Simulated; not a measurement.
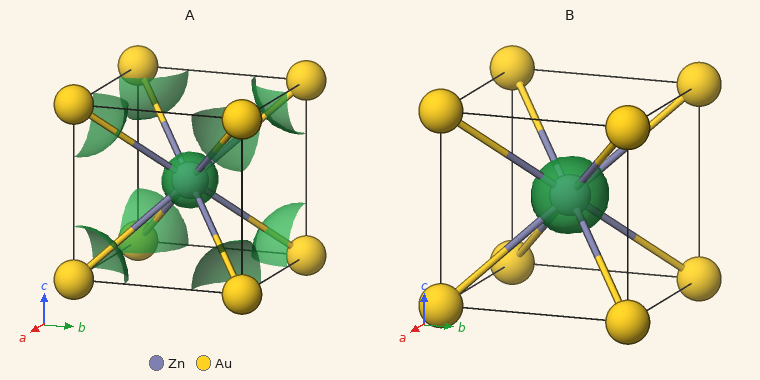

ZnAu: densities of the states in two energy windows, as isosurfaces (each at a level of its own) in the conventional cell.

Space group Pm-3m; the calculation finds a residual pressure of about 5 GPa at this fixed cell. Spin-orbit coupling, left out here, splits and shifts the levels of such heavy elements, by tenths of an eV up to several eV.

The calculation used DFT PBE, scalar-relativistic, plane waves, PAW.

The plotted fields are those of the smooth pseudo-waves, so they aren't physical inside the PAW spheres.

Match the panels to the energy ranges (zero at the Fermi level): −10.7 to −7.1 eV and −7.1 to −3.6 eV.

Answer. Panel A: −7.1 to −3.6 eV, the middle third of the occupied valence band, mainly Au 5d (80 %) and Zn 3d (10 %).
Panel B: −10.7 to −7.1 eV, the lower third of the occupied valence band, mainly Zn 3d (80 %) and Au 5d (10 %).
The characters are Löwdin shares on a minimal set of atomic orbitals.

Of two timed runs behind this (inputs of 2 atoms), the shorter needed 3.8 s of wall time and the longer 20 s, on one thread of Arm Neoverse N1. The hosts were shared, and the program was a development build.
